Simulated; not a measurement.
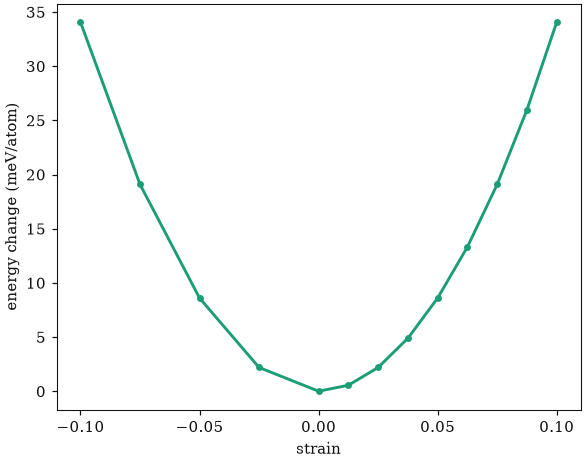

The plot gives the computed energy change against strain for Cu, space group Fm-3m (No. 225).

Starting cell:
```xyz
1
Lattice="0.0000 1.7817 1.7817 1.7817 0.0000 1.7817 1.7817 1.7817 0.0000" Properties=species:S:1:pos:R:3 pbc="T T T"
Cu    0.0000    0.0000    0.0000
```

Computed with an electronic-structure code: homogeneous strain of a crystal along one Voigt pattern with engineering shear, fractional coordinates fixed, by plane-wave density functional theory with PAW datasets, free energies less that of the undisturbed cell, pressure positive in compression; scalar-relativistic. Level: PBEsol, no spin polarisation.

| setting | value |
| --- | --- |
| wave cutoff | 420 eV |
| k mesh | 28×28×28 |
| occupations | Gaussian |
| smearing width | 0.15 eV |
| k shift | (0, 0, 0) (mesh steps) |
| start | relaxed |
| strain pattern | (0, 0, 0, 0, 1, 0) (xx yy zz yz xz xy with engineering shear) |

The points at strain −0.075, −0.025, 0.05 and 0.1 follow from computed ones by symmetry.

From this curve and the settings, what does the calculation give for the tensile stress summed over the strain pattern and pressure at the same points?

The tensile stress summed over the strain pattern rises from −9.7 GPa at strain −0.1000 to 9.7 GPa at 0.1000, and changes sign near 0.000. The pressure goes from 1.891 GPa at strain −0.1000 to 1.891 GPa at 0.1000, not monotonically, with a low of 0.019 GPa at 0.0000.

```json
{"strain": "-0.1000", "tensile stress summed over the strain pattern (GPa)": "-9.7", "pressure (GPa)": "1.891"}
{"strain": "-0.0750", "tensile stress summed over the strain pattern (GPa)": "-7.1", "pressure (GPa)": "1.073"}
{"strain": "-0.0500", "tensile stress summed over the strain pattern (GPa)": "-4.8", "pressure (GPa)": "0.492"}
{"strain": "-0.0250", "tensile stress summed over the strain pattern (GPa)": "-2.5", "pressure (GPa)": "0.138"}
{"strain": "0.0000", "tensile stress summed over the strain pattern (GPa)": "0.0", "pressure (GPa)": "0.019"}
{"strain": "0.0125", "tensile stress summed over the strain pattern (GPa)": "1.2", "pressure (GPa)": "0.049"}
{"strain": "0.0250", "tensile stress summed over the strain pattern (GPa)": "2.5", "pressure (GPa)": "0.138"}
{"strain": "0.0375", "tensile stress summed over the strain pattern (GPa)": "3.6", "pressure (GPa)": "0.286"}
{"strain": "0.0500", "tensile stress summed over the strain pattern (GPa)": "4.8", "pressure (GPa)": "0.492"}
{"strain": "0.0625", "tensile stress summed over the strain pattern (GPa)": "5.9", "pressure (GPa)": "0.754"}
{"strain": "0.0750", "tensile stress summed over the strain pattern (GPa)": "7.1", "pressure (GPa)": "1.073"}
{"strain": "0.0875", "tensile stress summed over the strain pattern (GPa)": "8.4", "pressure (GPa)": "1.450"}
{"strain": "0.1000", "tensile stress summed over the strain pattern (GPa)": "9.7", "pressure (GPa)": "1.891"}
```

Timing: 9 of the runs behind this (PBEsol single point) took 4.6 to 17 s of wall time each (median 12 s), on 1 to 2 threads of AMD EPYC 9R45 (Zen 5) or Intel Xeon Platinum 8259CL (Skylake/Cascade Lake). Launch command of the longest: `dft run input.yaml --threads 1 --pin off --max-ram 2560MiB --backend cpu --events-out ev --progress --plain --runs-dir out`. The hosts were shared with other jobs. The program was a development build.
